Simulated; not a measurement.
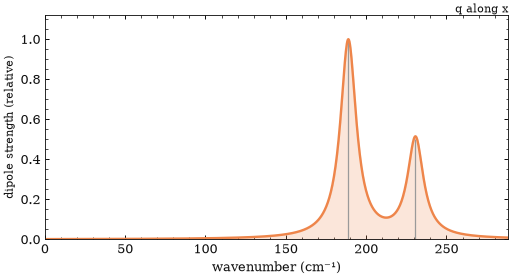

The figure shows the polar optical modes, transverse and longitudinal, approaching the zone centre along x for RbCl, space group Fm-3m (No. 225). Lines are broadened by Lorentzians of 12 cm⁻¹ full width; the spectrum is scaled to its strongest line.

The given structure:
```cif
data_structure
_symmetry_space_group_name_H-M 'P 1'
_symmetry_Int_Tables_number 1
_cell_length_a 4.2538
_cell_length_b 4.2538
_cell_length_c 4.2538
_cell_angle_alpha 60.000
_cell_angle_beta 60.000
_cell_angle_gamma 60.000
_cell_volume 54.43
loop_
_atom_site_label
_atom_site_type_symbol
_atom_site_fract_x
_atom_site_fract_y
_atom_site_fract_z
_atom_site_occupancy
Rb1 Rb 0.00000 0.00000 0.00000 1
Cl1 Cl 0.50000 0.50000 0.50000 1
```

Calculation: optical phonons of an insulator on the approach to the zone centre along x, y and z with the field of polar modes, imaginary frequencies are negative; plane waves with PAW datasets. Level: LDA, no spin polarisation.

```json
{"setting": "wave cutoff", "value": "420 eV"}
{"setting": "k mesh", "value": "8×8×8"}
{"setting": "occupations", "value": "fixed"}
{"setting": "pressure", "value": "6 GPa"}
```

Which of the stronger lines are transverse and which longitudinal?

Answer. The transverse (TO, twofold) lines lie at 188.9 and the longitudinal (LO) ones at 230.7 cm⁻¹, the same along x, y and z by the cubic symmetry.

Run time: the LDA phonon run behind this took 19 s (wall time) on one thread (processor not recorded). Command: `dft run input.yaml --threads 1 --pin off --max-ram 1228MiB --backend cpu --events-out ev --progress --plain --runs-dir out`. The program was a development build.
